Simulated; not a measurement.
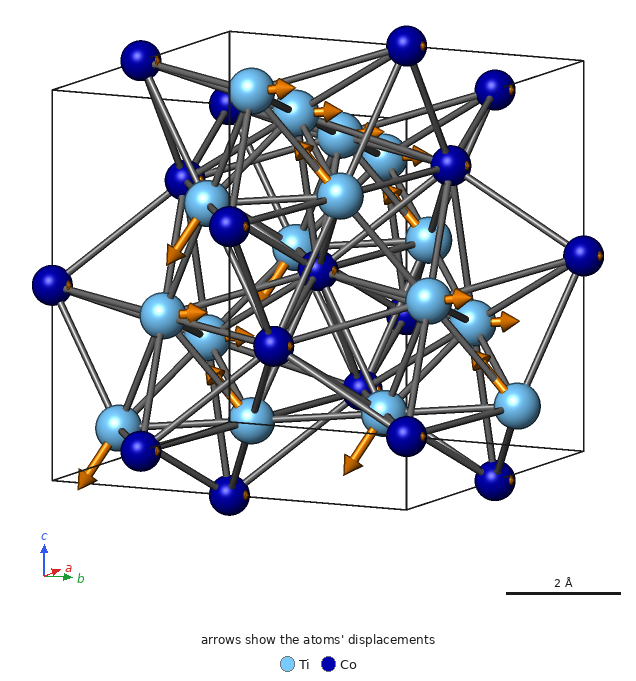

Normal modes of solid Ti$_{2}$Co, at the zone centre. The optical levels lie at 142i (×3), 109i (×2), 119 (×3), 139 (×3), 265 (×3), 447 cm⁻¹. One mode is drawn. Displacements are drawn as orange arrows; their common scale and sign are arbitrary. Style: ball-and-stick. Shown: the conventional cell (4 times the calculation's cell), from a free direction. Lengths and directions refer to the drawn axes.

These are results of an electronic-structure code, DFT PBEsol, scalar-relativistic, plane waves, PAW, not measurements. Settings: plane-wave cutoff 420 eV; k-point mesh 12 × 12 × 12; occupations gaussian; smearing width 0.15 eV; collinear spin.

### To which level does it belong?

The level at 265 cm⁻¹. This is the T₁u mode (triply degenerate; one member of the set is drawn), optical level 5 of 6, counted from below (2 lower levels are imaginary, so the structure is unstable), infrared-active by symmetry. The kinetic energy is shared as Ti 99 %, Co 1 %. In this calculation the crystal has no gap, so free carriers would screen its infrared response.

Run time: the PBEsol phonon run behind this took 4.7 min (wall time) on 2 threads of Intel Xeon 6975P-C (Granite Rapids), with a peak memory of 2.8 GiB. Launch command: `dft run input.yaml --threads 2 --pin off --max-ram 5120MiB --backend cpu --events-out ev --progress --plain --runs-dir out`. The host was shared, so the time is rough. The program was a development build.
